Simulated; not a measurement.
Zr4HS8F (slab)

```xyz
14
Lattice="7.2700 0.0000 0.0000 -3.6350 6.2960 0.0000 0.0000 0.0000 21.1657" Properties=species:S:1:pos:R:3 pbc="T T T"
S     1.8175    1.0494    8.0000
S     0.0000    4.1974    8.0000
S     5.4525    1.0494    8.0000
S     3.6350    4.1974    8.0000
Zr    7.2637    0.0038    9.4609
Zr    5.4525    3.1411    9.4577
Zr    3.6404    0.0033    9.4564
Zr    1.8151    3.1493    9.4791
S    -0.0052    2.0989   10.9226
S    -1.8234    5.2505   10.9348
S     3.6386    2.0963   10.9260
S     1.8147    5.2511   10.9232
F    -0.2240    4.3311   13.5636
H    -0.8335    4.6873   12.9422
```

Theory: DFT PBE+D3(BJ), scalar-relativistic, plane waves, PAW.

Core electrons are frozen (PAW), and the valence fields are smoothed inside the atomic spheres.

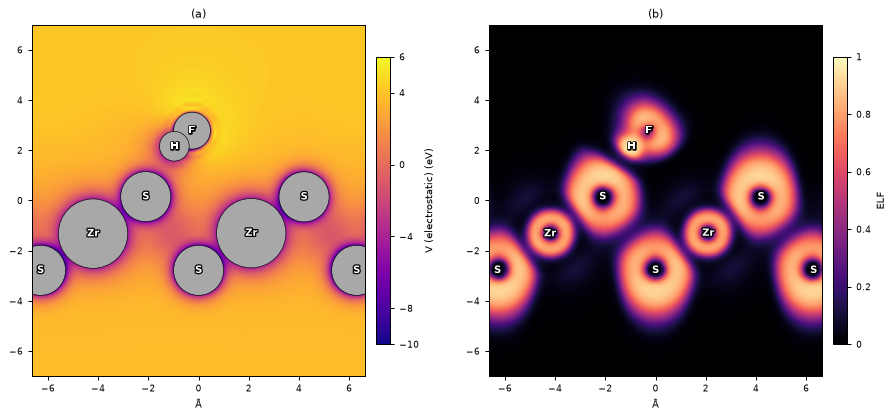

Figure 1. (a) electrostatic potential energy of an electron; (b) electron localisation function on the (110) plane of the calculation cell, a cut from vacuum to vacuum. Grey discs cover the atomic cores in the potential map.

Question: Describe what can be read from this map.

Answer: Atoms in the plane: S, Zr, F and H.
F–H (0.94 Å): the ELF climbs to about 0.95 towards the hydrogen, as it does in any bond to H: a covalent bond by its length.
Zr–S (2.55 Å): the ELF peaks at about 0.85 in the valence shell of S, 0.8 Å from its nucleus, and is about 0.40 at the midpoint.
The ELF also peaks beside F, away from the bonds: lone-pair regions.
The features right at Zr lie inside the PAW spheres, where the map follows smoothed inner orbitals and isn't to be read closely.

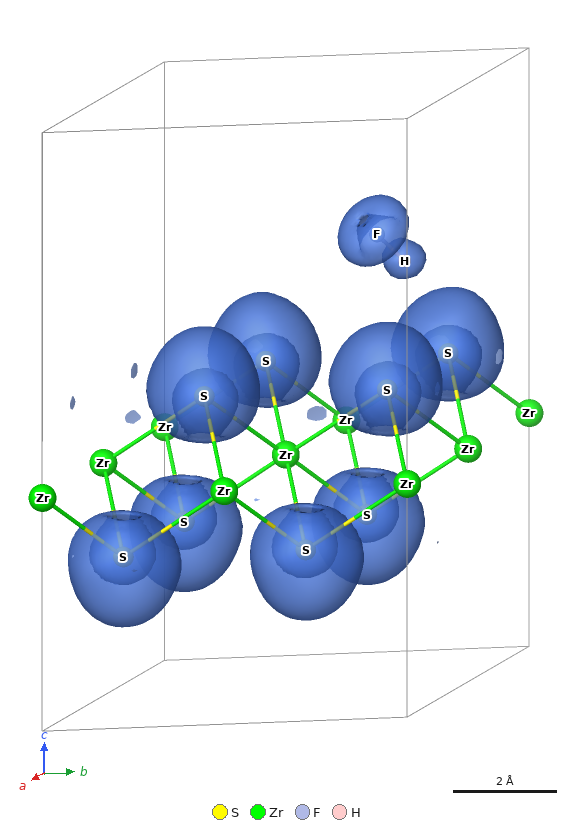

Figure 2. Isosurface of the ELF at 0.8 (blue), seen slightly off an axis. Only the valence region is drawn (cores and ρ < 0.01 e/Å³ removed). Sticks mark near contacts.

Question: What do the ELF domains correspond to?

Answer: The ELF exceeds this value in one region around a hydrogen nucleus, one region wrapped around F (its valence shell) and eight regions wrapped around S (the valence shell of each), counted in one cell of 14 atoms. Counts are for one cell; the picture repeats the cell along the surface.

Question: Does the calculation give a band gap?

Answer: It is gapped, with a Kohn–Sham gap of 1.0 eV at the computed k-points (the band edges may lie off the mesh, which would make the gap smaller).

Timing: the PBE+D3(BJ) relaxation behind this (14 atoms in its input) took 4.5 min of wall time on 2 threads of Arm Neoverse V2, with a peak memory of 1.2 GiB. Launch command: `dft run input.yaml --threads 2 --pin off --max-ram 6144MiB --backend cpu --events-out ev --progress --plain --runs-dir out`. The host was shared, and the program was a development build.
